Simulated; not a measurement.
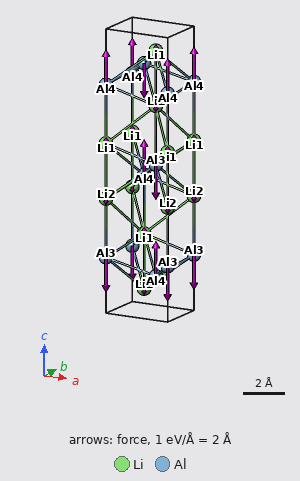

Starting geometry of crystalline LiAl (set up in R-3m) (coarse preliminary run) with the computed forces as purple arrows. A ball-and-stick model of the conventional cell (3 times the calculation's cell), seen slightly off an axis. Lengths and directions refer to the drawn axes.

Case: 1 of 3 Li taken out, relaxed.

Method: DFT r2SCAN, scalar-relativistic, plane waves, PAW. Settings: plane-wave cutoff 500 eV; k-point mesh 6 × 6 × 6; occupations gaussian; smearing width 0.1 eV; no spin polarisation; cell and atoms relaxed; force threshold 0.0325 eV/Å; at most 70 steps.

Question: What follows when this structure is relaxed?

Answer: It isn't relaxed: the largest force vector, on Al atoms, is 0.89 eV/Å. The atoms end up moving mostly along the starting forces (cosine between the two patterns 0.98). The largest moves relative to the cell, 0.78 Å, are those of Al3 and Al4. Al3 goes along −c. Largest moves by element: Al 0.78 Å, Li 0.31 Å. Cell: a = b 4.450 → 4.484 Å (+0.8 %), c 14.138 → 10.983 Å (−22.3 %). Volume −21.1 %. Among the contacts that change: Al3–Al4 5.545 → 2.746 Å, Li1–Li2 3.244 → 2.746 Å, Li1–Al3 2.739 → 3.171 Å, Li1–Al4 3.127 → 2.746 Å. New near contacts form: Al3–Al4 (5.55 → 2.75 Å). Bond angles that change, for instance: Li2–Al3–Al4 107.9° → 70.5°. The space group (tolerance 0.01 Å) goes from R-3m (No. 166) to Fd-3m (No. 227). Over 8 accepted moves (10 points after the start) the energy falls by 214 meV per atom. The largest force component goes from 0.89 to 0.00076 eV/Å. Pressure: −0.92 GPa at the start and −0.05 GPa at the end. The line search rejected the trial step at point 7 of the run, counted from 0. At 1 point the geometry stayed and the basis and grid were re-selected for the new cell (energy shift of 0.1 meV per atom at most each time).

Run time: the r2SCAN cell relaxation behind this (4 atoms in its input) needed 23 s of wall time on 2 threads of Intel Xeon Platinum 8581C (Emerald Rapids), with a peak memory of 0.71 GiB. Command: `dft run input.yaml --threads 2 --pin off --max-ram 5120MiB --backend cpu --events-out ev --progress --plain --runs-dir out`. The host was shared, and the program was a development build.
